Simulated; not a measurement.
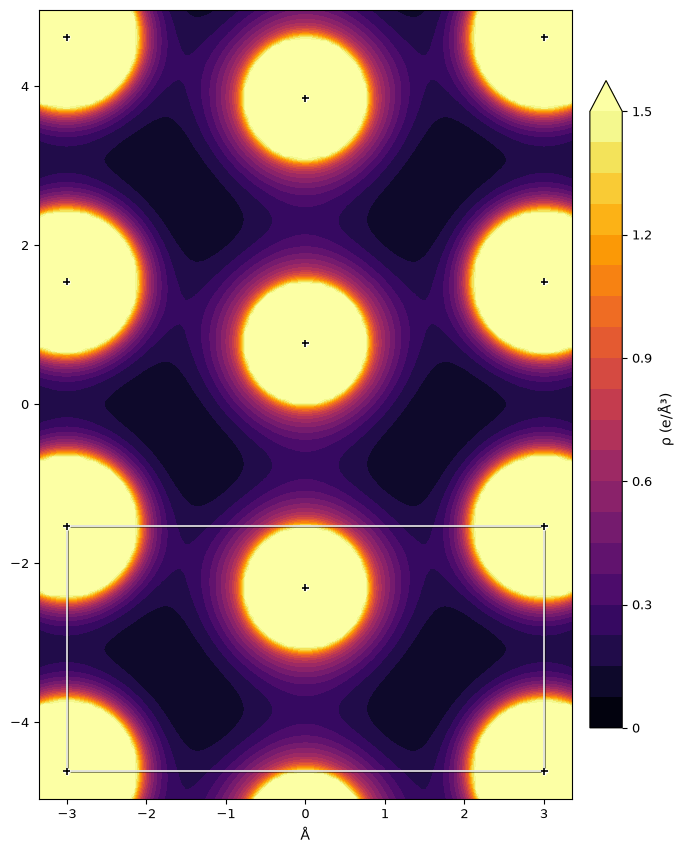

The valence charge density (pseudo) on a plane through atoms (crosses mark nuclei in the plane).

Level of theory: Kohn-Sham DFT of a periodic cell, PBE, built-in PAW.

Candidates:
A. TaN, a = 4.48 Å, b = 4.48 Å, c = 4.48 Å, α = 90.00°, β = 90.00°, γ = 90.00°. Space group Fm-3m; a cell that goes back to a database of computed crystals (as listed there, or changed since), not necessarily the ambient phase; computed pressure about −13 GPa in this cell.
B. HgTe, a = 6.01 Å, b = 6.01 Å, c = 3.08 Å, α = 90.00°, β = 90.00°, γ = 90.00°. Space group I-4m2; a cell that goes back to a database of computed crystals (as listed there, or changed since), not necessarily the ambient phase.

Question: Which candidate gave the map?

Answer: Candidate B: HgTe on the (010) plane of the conventional cell, which holds Hg and Te. Te–Te (3.08 Å): ρ at the midpoint is about 0.27 e/Å³. Hg–Te (3.10 Å): ρ is about 0.23 e/Å³ halfway.

Of two timed runs behind this (PBE single point; inputs of 2 atoms), the shorter took 1.5 s of wall time and the longer 3.3 s, on 1 to 2 threads of Intel Xeon 6975P-C (Granite Rapids) or Intel Xeon at 2.3 GHz. The hosts were shared, so the times are rough. The program was a development build.
